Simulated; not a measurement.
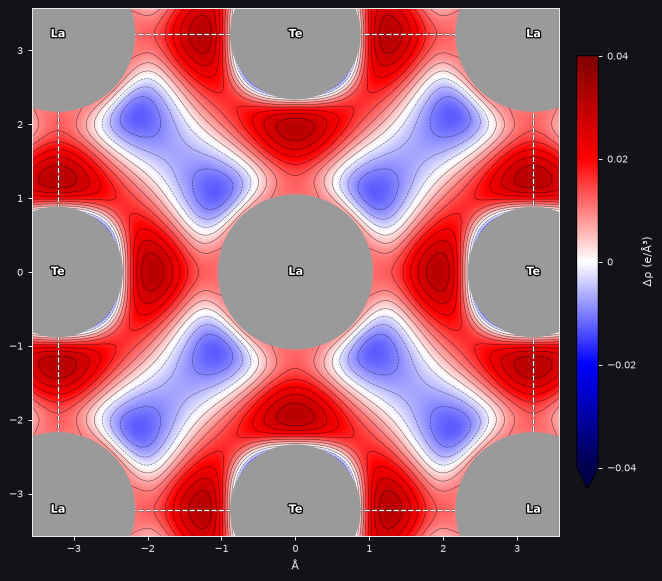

*LaTe. Bonding charge density, ρ(crystal) − Σ ρ(neutral atoms): a map on the (001) plane of the conventional cell, with grey discs over the atomic cores. Cores are masked to 1.0 Å (La) and 0.9 Å (Te).*

Space group Fm-3m.

The calculation used DFT PBE, scalar-relativistic, plane waves, PAW.

In a PAW calculation such maps are meaningful between the atoms, not at the nuclei.

What does the deformation density say about the bonding?

Answer. La–Te (3.22 Å): Δρ is +0.02 e/Å³ at the midpoint.
- Over the whole cell, outside the masked cores, the largest gain, 0.03 e/Å³, lies 1.3 Å from a tellurium nucleus and 1.9 Å from a lanthanum one, and the largest loss, 0.016 e/Å³, lies 1.6 Å from a lanthanum nucleus.
- In all about 0.16 e an atom is rearranged against the free atoms.
- Bader charges: La +1.40 and Te −1.40 e.

Does the calculation give a gap?

Answer. It is a metal at this level of theory.

The run behind this (2 atoms in its input) took 16 s (wall time) on one thread of Arm Neoverse N1, with a peak memory of 0.38 GiB. The host was shared, and the program was a development build.
